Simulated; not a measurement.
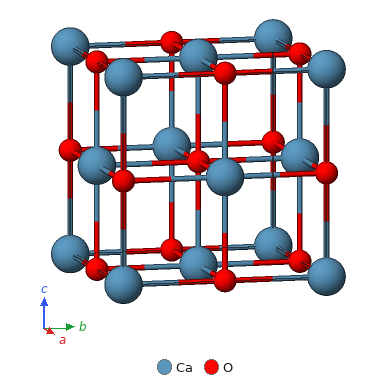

A ball-and-stick rendering, viewed slightly off an axis. The conventional unit cell is drawn as a box.

Size of the cell: a = 4.807 Å, b = 4.807 Å, c = 4.807 Å, α = 90.00°, β = 90.00°, γ = 90.00°.

What is the chemical formula?

CaO. The cell holds 4 Ca, 4 O, counting shared atoms by their share.

Lattice type?

Face-centred cubic.

Give the space group.

Fm-3m (No. 225), with Ca on 4a and O on 4b.

What is O bonded to?

Six Ca in an octahedral arrangement at about 2.4 Å.

How far does the bonding extend?

The bonds build a three-dimensional framework.

Its origin is a structure listed in the Materials Project. Earlier steps of the study may have refined or changed the cell and positions. It was set up as input for a calculation with the program.

Run time: the run behind this (2 atoms in its input) lasted 0.03 s of wall time on one thread (processor not recorded). The program was a development build.
